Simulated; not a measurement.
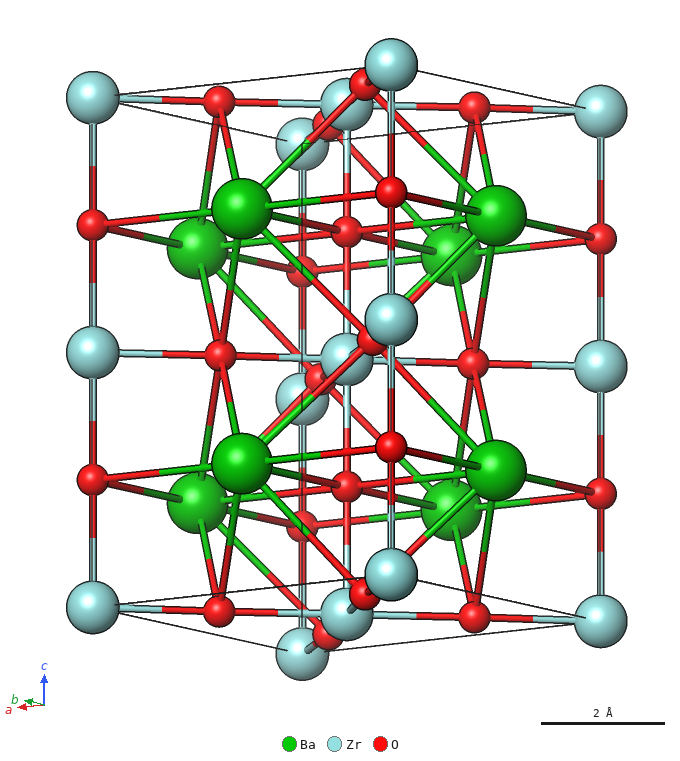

View from a general direction, drawn as a ball-and-stick model. Lines trace the edges of the conventional unit cell.

The composition is BaZrO₃.

### Give the coordination environment of O.

Each O has four Ba and two Zr in a distorted octahedral arrangement (about 2.9 to 3.0 Å to Ba, 2.1 Å to Zr).

### What lies around Zr?

Six O in an octahedral arrangement at about 2.1 Å.

### Does the bonding give isolated units, chains, sheets or a framework?

The bonds build a three-dimensional framework.

Its origin is a structure listed in the Materials Project. Earlier steps of the study may have refined or changed the cell and positions. It went into a calculation with the program.

Run time: the HSE06 single point behind this took 8.9 min of wall time on 4 threads of Intel Xeon at 2.5 GHz (Skylake/Cascade Lake). Shared host; development build.
